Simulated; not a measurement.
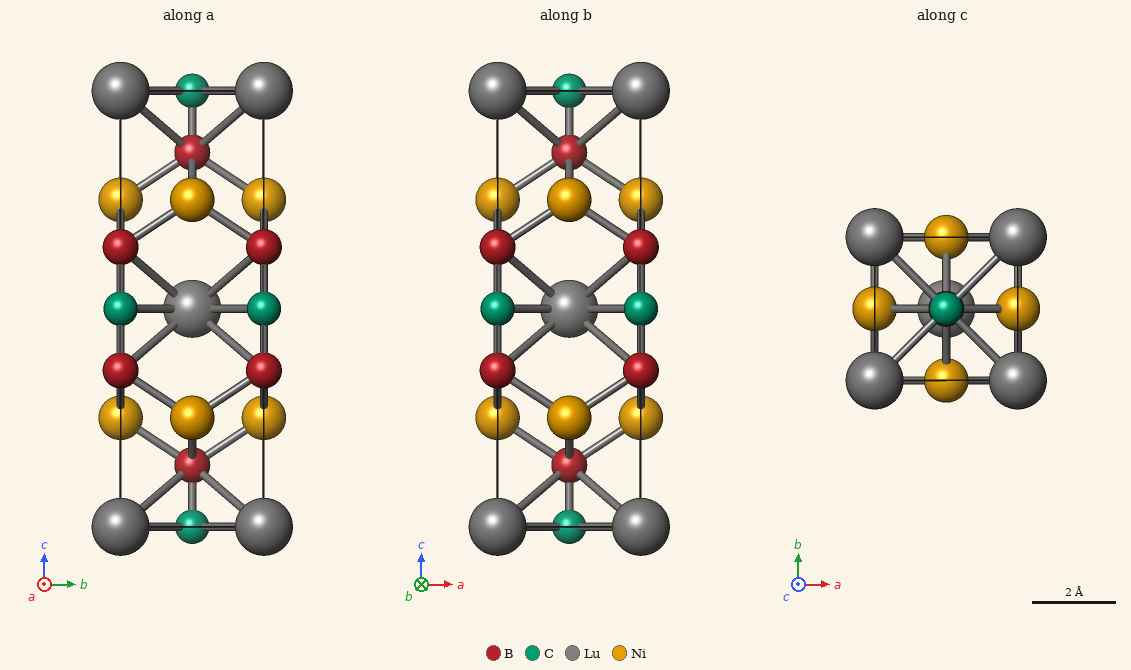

The figure gives a ball-and-stick picture of the atoms, viewed along the a axis, along the b axis and along the c axis. Lines trace the edges of the conventional unit cell.

The box has a = 3.492 Å, b = 3.492 Å, c = 10.626 Å, α = 90.00°, β = 90.00°, γ = 90.00°.

Treated as bonds: B–C up to 1.86 Å, B–Lu up to 3.52 Å, B–Ni up to 2.64 Å, C–Lu up to 3.11 Å (cut-off distances).

The composition is LuNi2B2C.

What are the crystal system and the lattice centring?

Answer. Body-centred tetragonal.

Space group?

Answer. I4/mmm (No. 139), with B on 4e, C on 2b, Lu on 2a and Ni on 4d.

What is the topology of the bonding, in broad terms?

Answer. The bonds build a three-dimensional framework.

Origin of the cell: a structure listed in the Materials Project. The cell was then strained or its atoms displaced on purpose. It was set up as input for a calculation with the program.

Timing: the PBE fixed-volume relaxation with spin-orbit coupling behind this (6 atoms in its input) was stopped at its time limit after 3 min of wall time on 4 threads of Arm Neoverse V2, with a peak memory of 1.9 GiB. The host was shared with other jobs. The program was a development build.
